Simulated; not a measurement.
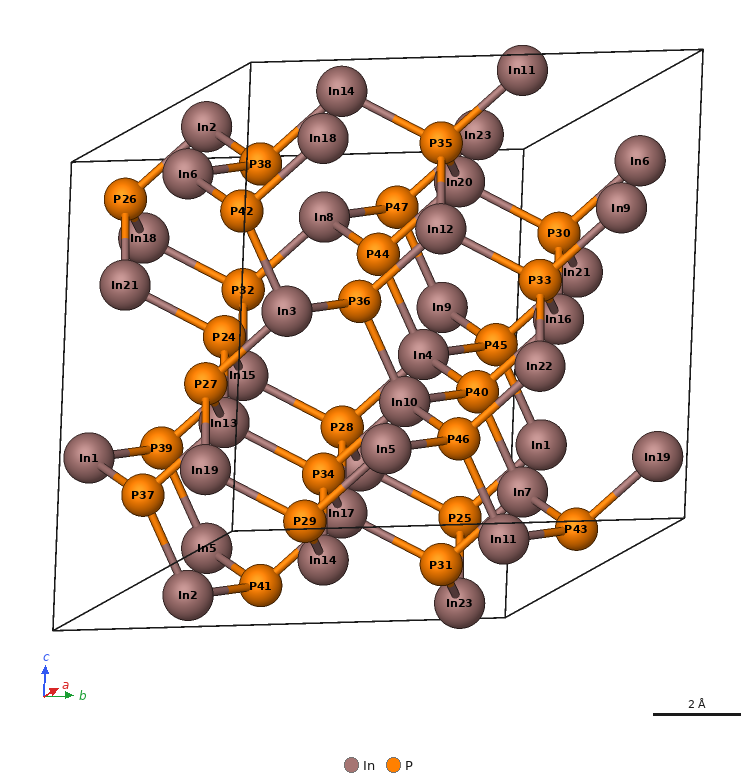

**Figure 1.** The input geometry (ball-and-stick view of the cell of the calculation, seen at an oblique angle; atoms are numbered from 1 in the order of the input). Near neighbours in the crystal (not all of them lie inside the picture): In has 4 P at 2.58 to 2.59 Å; P has 3 In at 2.58 to 2.59 Å; P has 4 In at 2.58 to 2.59 Å.

# Geometry relaxation, with input and output: In$_{23}$P$_{24}$ (part 1 of 4)

- system: In$_{23}$P$_{24}$ (defect cell, 47 atoms in the cell)
- method: DFT PBE, scalar-relativistic, plane waves, PAW

The structure derives from a Materials Project entry. The run did not end well. It belongs to a series of runs on one base structure; here: In vacancy (site b), charge +0, atoms relaxed at the host's cell. Figures and captions count atoms from 1; the log counts them from 0 in places.

The input:
```yaml
crystal:
  lattice:
    - [-8.4125513181, 0.0, -6.9050500627]
    - [4.2062756591, 7.2854831521, -6.9050500627]
    - [4.2062756591, -7.2854831521, -6.9050500627]
  atoms:
    - { symbol: In, position: [0.1666105203, 0.9999438536, 0.3332771869] }
    - { symbol: In, position: [0.3332771869, 0.1666105203, 0.9999438536] }
    - { symbol: In, position: [0.8332771869, 0.1666105203, 0.4999438536] }
    - { symbol: In, position: [0.3332771869, 0.6666105203, 0.4999438536] }
    - { symbol: In, position: [0.9999438536, 0.3332771869, 0.1666105203] }
    - { symbol: In, position: [0.6666105203, 0.9999438536, 0.8332771869] }
    - { symbol: In, position: [0.4999438536, 0.8332771869, 0.1666105203] }
    - { symbol: In, position: [0.1666105203, 0.4999438536, 0.8332771869] }
    - { symbol: In, position: [0.9999438536, 0.8332771869, 0.6666105203] }
    - { symbol: In, position: [0.6666105203, 0.4999438536, 0.3332771869] }
    - { symbol: In, position: [0.8332771869, 0.6666105203, 0.9999438536] }
    - { symbol: In, position: [0.8332771869, 0.4999438536, 0.6666105203] }
    - { symbol: In, position: [0.4999438536, 0.1666105203, 0.3332771869] }
    - { symbol: In, position: [0.6666105203, 0.3332771869, 0.9999438536] }
    - { symbol: In, position: [0.1666105203, 0.3332771869, 0.4999438536] }
    - { symbol: In, position: [0.6666105203, 0.8332771869, 0.4999438536] }
    - { symbol: In, position: [0.3332771869, 0.4999438536, 0.1666105203] }
    - { symbol: In, position: [0.9999438536, 0.1666105203, 0.8332771869] }
    - { symbol: In, position: [0.8332771869, 0.9999438536, 0.1666105203] }
    - { symbol: In, position: [0.4999438536, 0.6666105203, 0.8332771869] }
    - { symbol: In, position: [0.3332771869, 0.9999438536, 0.6666105203] }
    - { symbol: In, position: [0.9999438536, 0.6666105203, 0.3332771869] }
    - { symbol: In, position: [0.1666105203, 0.8332771869, 0.9999438536] }
    - { symbol: P, position: [0.3750558131, 0.2083891464, 0.5417224797], spin: 0.25 }
    - { symbol: P, position: [0.0417224797, 0.8750558131, 0.2083891464] }
    - { symbol: P, position: [0.2083891464, 0.0417224797, 0.8750558131] }
    - { symbol: P, position: [0.7083891464, 0.0417224797, 0.3750558131] }
    - { symbol: P, position: [0.2083891464, 0.5417224797, 0.3750558131] }
    - { symbol: P, position: [0.8750558131, 0.2083891464, 0.0417224797] }
    - { symbol: P, position: [0.5417224797, 0.8750558131, 0.7083891464] }
    - { symbol: P, position: [0.3750558131, 0.7083891464, 0.0417224797] }
    - { symbol: P, position: [0.0417224797, 0.3750558131, 0.7083891464] }
    - { symbol: P, position: [0.8750558131, 0.7083891464, 0.5417224797] }
    - { symbol: P, position: [0.5417224797, 0.3750558131, 0.2083891464] }
    - { symbol: P, position: [0.7083891464, 0.5417224797, 0.8750558131] }
    - { symbol: P, position: [0.7083891464, 0.3750558131, 0.5417224797], spin: 0.25 }
    - { symbol: P, position: [0.3750558131, 0.0417224797, 0.2083891464] }
    - { symbol: P, position: [0.5417224797, 0.2083891464, 0.8750558131], spin: 0.25 }
    - { symbol: P, position: [0.0417224797, 0.2083891464, 0.3750558131] }
    - { symbol: P, position: [0.5417224797, 0.7083891464, 0.3750558131] }
    - { symbol: P, position: [0.2083891464, 0.3750558131, 0.0417224797] }
    - { symbol: P, position: [0.8750558131, 0.0417224797, 0.7083891464] }
    - { symbol: P, position: [0.7083891464, 0.8750558131, 0.0417224797] }
    - { symbol: P, position: [0.3750558131, 0.5417224797, 0.7083891464], spin: 0.25 }
    - { symbol: P, position: [0.2083891464, 0.8750558131, 0.5417224797] }
    - { symbol: P, position: [0.8750558131, 0.5417224797, 0.2083891464] }
    - { symbol: P, position: [0.0417224797, 0.7083891464, 0.8750558131] }
  host:
    lattice:
      - [4.2062756591, 0.0, 0.0]
      - [-2.1031378295, 3.6427415761, 0.0]
      - [0.0, 0.0, 6.9050500627]
    atoms:
      - { symbol: In, position: [0.6666666667, 0.3333333333, 0.5001684392] }
      - { symbol: In, position: [0.3333333333, 0.6666666667, 0.0001684392] }
      - { symbol: P, position: [0.6666666667, 0.3333333333, 0.8748325608] }
      - { symbol: P, position: [0.3333333333, 0.6666666667, 0.3748325608] }
basis:
  ecutwfc: 420
  xc_grid: 2
kpoints:
  mp_grid: { grid: [2, 2, 2], shift: [0.5, 0.5, 0.5] }
hamiltonian:
  xc: pbe
scf:
  occupations: { method: gaussian, width: 0.01 }
output:
  forces: true
  stress: false
  eigenvalues: true
  populations: true
  charged_corrections:
    defect_position: [0.49994385, 0.33327719, 0.66661052]
    epsilon: [[13.8952, 0.0, 0.0], [0.0, 13.8952, 0.0], [0.0, 0.0, 14.9082]]
magnetization:
  spin_polarized: true
relax:
  adjacent_minimum: "off"
  f_tol: 0.025
  max_steps: 45
```

Hardware: 4 threads of Arm Neoverse V1, 24 GiB of memory available, shared host.

Command:
```bash
dft run input.yaml --threads 4 --pin off --max-ram 6144MiB --backend cpu --events-out ev --progress --plain --runs-dir out
```

The program's output:
```
Engine: dft, aarch64-unknown-linux-gnu
Pseudopotentials: kind: paw
Pseudopotential: In, paw, valence charge 13, recommended cutoff 420 eV (normal), In.paw
Pseudopotential: P, paw, valence charge 5, recommended cutoff 420 eV (normal), P.paw
Functional definition: PBE
  parameter kappa = 0.804
  parameter beta = 0.06672455060314922
  exchange = pbe_x(kappa = kappa, mu = beta*pi^2/3)
  correlation = pbe_c(beta = beta)
Crystal: 47 atoms, lattice volume = 1269.621 Å³
Basis set: ecut = 420 eV, 24803 PW (Γ), exchange–correlation on 150×150×150 points (8 copies of the dense FFT grid, shifted against one another)
Bands: 257, of which v1, the nominal top of the filled ones, is band 210 counted from 1 (209 counted from 0)
Symmetry: 3 space group operations
Space group: R3 (ITA 146), of the structure as read, at distance tolerance 1.1e-4 Å
Magnetic group: BNS 146.10 (UNI 1240), of the structure as read, at distance tolerance 1.1e-4 Å
k-points: 2 of 8 (time reversal used)
Non-local potential: In, projectors of the file, l = 0: 2, l = 1: 2, l = 2: 2, l = 3: 2
Non-local potential: P, projectors of the file, l = 0: 2, l = 1: 2, l = 2: 2
PAW form: soft (Blöchl's): semilocal exchange-correlation on the pseudo side does not see the compensation charge
PAW one-centre angular grid: In, 590 points (default); XC on 64 Gauss nodes
PAW one-centre angular grid: P, 110 points (default); XC on 64 Gauss nodes
Initial density: superposition of atomic densities (chi_scale 0.1, normalization cell)
Starting moments: Σ|m| = 1 μB on 4 of 47 sites
Initial wavefunctions: pseudopotential atomic-orbital guess
Functional: x = pbe(κ = 0.804, μ = 0.2195149727645171), c = pbe(β = 0.06672455060314922)
SCF iter   1: F=—  HF=-146902.034850 eV  |F-HF|=—  |Δ(HF+E_count)|=         —  Δρ=1.85e-2 (↑1.85e-2 ↓1.85e-2)  dr2=3.01e1  dr2_m=1.40e-2  M=1.000 μB ∫|m|=1.085 μB  β_m=0.30  ethr=3.10e-3  ⟨swp⟩=6.0  Hψ=3837  notcnv=0  defer=114
preconditioner: auto → Resta (q_TF=auto, 2.268 Å⁻¹)  ε∞=3.9  [insulator: Δε(μ)=0.033 eV  Ē_g=12.479 eV  σ=0.010 eV  W_gap=0.67  n_scr=244 (ndim 8)  ℏωp=21.3 eV  f_vac=0.003  D(μ)=38.57/eV (n_scr^D=262)  ε∞_Penn≈3.9]
spin=Collinear: Resta preconditioning applied to the charge; magnetization (m = ρ↑ − ρ↓) channel mixes plain (no charge-response kernel on spin).
SCF iter   2: F=—  HF=-146896.285219 eV  |F-HF|=—  |Δ(HF+E_count)|=    5.75e0  Δρ=1.28e-2 (↑1.28e-2 ↓1.27e-2)  dr2=1.21e1  dr2_m=1.09e-2  M=1.221 μB ∫|m|=1.267 μB  β_m=0.30  ethr=3.10e-3  ⟨swp⟩=2.0  Hψ=1390  notcnv=0  defer=160
SCF iter   3: F=—  HF=-146893.659283 eV  |F-HF|=—  |Δ(HF+E_count)|=    2.63e0  Δρ=5.66e-3 (↑5.34e-3 ↓5.66e-3)  dr2=1.89e0  dr2_m=7.06e-3  M=1.000 μB ∫|m|=1.097 μB  β_m=0.30  ethr=2.89e-3  ⟨swp⟩=3.0  Hψ=1296  notcnv=0  defer=160
SCF iter   4: F=—  HF=-146893.574152 eV  |F-HF|=—  |Δ(HF+E_count)|=   8.51e-2  Δρ=3.84e-3 (↑3.84e-3 ↓3.71e-3)  dr2=6.10e-1  dr2_m=3.84e-3  M=1.000 μB ∫|m|=1.119 μB  β_m=0.30  ethr=4.50e-4  ⟨swp⟩=2.0  Hψ=1258  notcnv=0  defer=162
SCF iter   5: F=—  HF=-146893.641703 eV  |F-HF|=—  |Δ(HF+E_count)|=   6.76e-2  Δρ=2.89e-3 (↑1.97e-3 ↓2.89e-3)  dr2=1.08e0  dr2_m=9.59e-3  M=1.500 μB ∫|m|=1.534 μB  β_m=1.00  ethr=1.46e-4  ⟨swp⟩=4.0  Hψ=2025  notcnv=0  defer=164
SCF iter   6: F=—  HF=-146893.623438 eV  |F-HF|=—  |Δ(HF+E_count)|=   1.83e-2  Δρ=1.52e-3 (↑9.41e-4 ↓1.52e-3)  dr2=1.21e-1  dr2_m=6.89e-3  M=1.668 μB ∫|m|=1.741 μB  β_m=1.00  ethr=1.46e-4  ⟨swp⟩=2.5  Hψ=1274  notcnv=0  defer=161
SCF iter   7: F=—  HF=-146893.641580 eV  |F-HF|=—  |Δ(HF+E_count)|=   1.81e-2  Δρ=8.58e-4 (↑7.90e-4 ↓8.58e-4)  dr2=3.09e-2  dr2_m=4.11e-3  M=2.000 μB ∫|m|=2.075 μB  β_m=1.00  ethr=2.89e-5  ⟨swp⟩=3.0  Hψ=1255  notcnv=0  defer=161
SCF iter   8: F=—  HF=-146893.661951 eV  |F-HF|=—  |Δ(HF+E_count)|=   2.04e-2  Δρ=9.77e-4 (↑6.48e-4 ↓9.77e-4)  dr2=1.54e-2  dr2_m=6.79e-3  M=2.375 μB ∫|m|=2.457 μB  β_m=0.30  ethr=7.37e-6  ⟨swp⟩=3.5  Hψ=1293  notcnv=0  defer=161
SCF iter   9: F=—  HF=-146893.669529 eV  |F-HF|=—  |Δ(HF+E_count)|=   7.58e-3  Δρ=1.14e-3 (↑1.02e-3 ↓1.14e-3)  dr2=2.28e-2  dr2_m=1.24e-2  M=2.838 μB ∫|m|=2.900 μB  β_m=1.00  ethr=3.69e-6  ⟨swp⟩=2.2  Hψ=1414  notcnv=0  defer=161
SCF iter  10: F=—  HF=-146893.703470 eV  |F-HF|=—  |Δ(HF+E_count)|=   3.39e-2  Δρ=6.39e-4 (↑4.86e-4 ↓6.39e-4)  dr2=1.60e-2  dr2_m=2.82e-3  M=3.000 μB ∫|m|=3.109 μB  β_m=1.00  ethr=3.69e-6  ⟨swp⟩=3.2  Hψ=1393  notcnv=0  defer=161
SCF iter  11: F=—  HF=-146893.725144 eV  |F-HF|=—  |Δ(HF+E_count)|=   2.17e-2  Δρ=8.17e-4 (↑6.98e-4 ↓8.17e-4)  dr2=1.25e-1  dr2_m=1.75e-4  M=3.000 μB ∫|m|=3.137 μB  β_m=0.30  ethr=3.69e-6  ⟨swp⟩=4.5  Hψ=1775  notcnv=0  defer=161
Mixer restart at iter 11: flushing history
spin-set hold released at iteration 11 (site moments contracting): the magnetisation degrees of freedom join the quasi-Newton model from the next iteration; the mixer history was flushed
SCF iter  12: F=—  HF=-146893.707933 eV  |F-HF|=—  |Δ(HF+E_count)|=   1.72e-2  Δρ=3.86e-4 (↑3.86e-4 ↓2.15e-4)  dr2=1.07e-2  dr2_m=2.22e-4  M=3.000 μB ∫|m|=3.140 μB  β_m=0.36  ethr=3.69e-6  ⟨swp⟩=3.0  Hψ=1455  notcnv=0  defer=165
SCF iter  13: F=—  HF=-146893.706173 eV  |F-HF|=—  |Δ(HF+E_count)|=   1.76e-3  Δρ=2.04e-4 (↑2.04e-4 ↓1.64e-4)  dr2=7.95e-4  dr2_m=2.64e-4  M=3.000 μB ∫|m|=3.143 μB  β_m=0.66  ethr=2.56e-6  ⟨swp⟩=2.0  Hψ=1098  notcnv=0  defer=165
SCF iter  14: F=—  HF=-146893.706532 eV  |F-HF|=—  |Δ(HF+E_count)|=   3.60e-4  Δρ=7.73e-5 (↑4.24e-5 ↓7.73e-5)  dr2=1.05e-4  dr2_m=3.88e-5  M=3.000 μB ∫|m|=3.148 μB  β_m=0.83  ethr=1.90e-7  ⟨swp⟩=3.0  Hψ=1456  notcnv=0  defer=165
SCF iter  15: F=—  HF=-146893.706635 eV  |F-HF|=—  |Δ(HF+E_count)|=   1.02e-4  Δρ=3.03e-5 (↑1.23e-5 ↓3.03e-5)  dr2=5.13e-5  dr2_m=3.48e-6  M=3.000 μB ∫|m|=3.149 μB  β_m=0.86  ethr=2.52e-8  ⟨swp⟩=3.0  Hψ=1429  notcnv=0  defer=165
SCF iter  16: F=-146893.706634 eV  HF=-146893.706637 eV  |F-HF|=2.99e-6  |Δ(HF+E_count)|=   2.66e-6  Δρ=6.03e-6 (↑4.57e-6 ↓6.03e-6)  dr2=5.04e-6  dr2_m=9.62e-8  M=3.000 μB ∫|m|=3.149 μB  ethr=3.73e-9  ⟨swp⟩=14.0  Hψ=6079  notcnv=0
SCF 1 converged in 16 iterations: F = -146893.706634 eV  dr2 = 5.04e-6
  greatest PAW one-centre occupation: 0.982 electrons in one spin orbital (limit 2), on the In atom at site 14 (counted from 0), in its partial waves of l = 2
relax step   1: F+E_penalty+E_count = -146893.70663447 eV  Δ(F+E_penalty+E_count) = +0.000e0 eV  max|allowed force component| = 2.247e-1 eV/Å  Δτ_max = 0.0000 Å  (16 SCF iters, dr2 threshold 1.56e-5 eV, accepted)
Initial density: handed on by an earlier stage of this run
Starting moments: Σ|m| = 1 μB on 4 of 47 sites; this step starts from the density that it was given
Initial wavefunctions: those handed on with the density
iter 1 solved again at ethr=1.93e-5 eV; its pass at ethr=3.10e-3 eV (dr2=8.09e-2 eV) is discarded
```

Cost: the PBE relaxation behind this (47 atoms in its input) was stopped at its time limit after 9.9 min of wall time on 4 threads of Arm Neoverse V1. The machine was shared, and the program was a development build.
